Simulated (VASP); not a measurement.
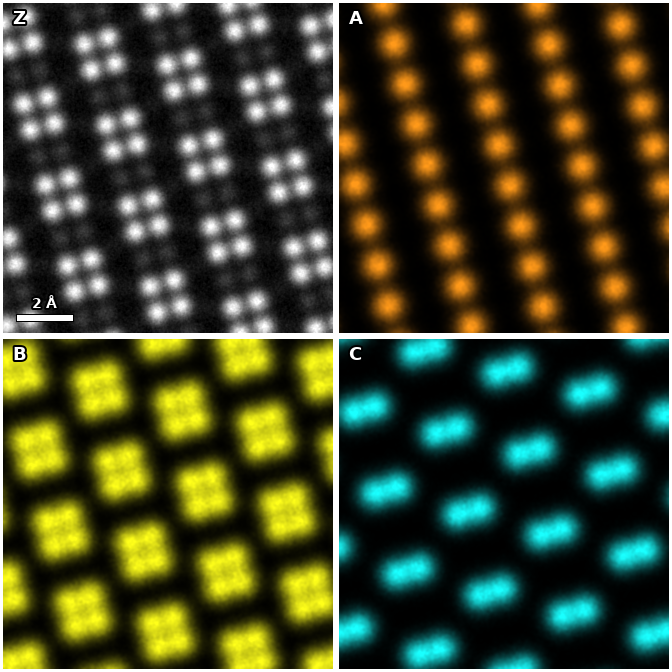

Nb2AlC (P6_3/mmc, No. 194) along [101]. Panel Z: The image is simulated as a sum over atoms of Z^1.7, blurred by a 0.56 Å probe (no channelling). The probe carries 15 % of its weight in a tail 2.5 times as wide. The display is stretched by a gamma of 0.8; percentages refer to the linear signal. Shot noise was added. The other panels are simulated element maps (the number of atoms of one element along the beam, blurred by 0.9 Å, with counting noise; each on its own scale, no channelling). Structure: a cell listed in the Materials Project, as set up for an electronic-structure calculation.

```
Nb Al C
1.0
     3.12257    0.00000    0.00000
    -1.56128    2.70422    0.00000
     0.00000    0.00000   13.93807
Nb Al C
4 2 2
Cartesian
  0.0000 1.8028 5.7181
  1.5613 0.9014 12.6871
  1.5613 0.9014 8.2200
  0.0000 1.8028 1.2509
  1.5613 0.9014 3.4845
  0.0000 1.8028 10.4535
  0.0000 0.0000 6.9690
  0.0000 0.0000 0.0000
```

Q: Which element does each lettered map show?

A: C, B: Nb, C: Al. The projected cell (3.05 × 3.10 Å, 119°) holds 8 columns: 4 of Nb, 2 of Al and 2 of C. No column is shared by two of the mapped elements.

The PBEsol single point behind this (8 atoms in its input) took 94 s of wall time on 2 MPI ranks of Intel Xeon Platinum 8259CL (Skylake/Cascade Lake). Command: `mpirun -np 2 vasp_std > vasp.out`. The host was shared with other jobs.
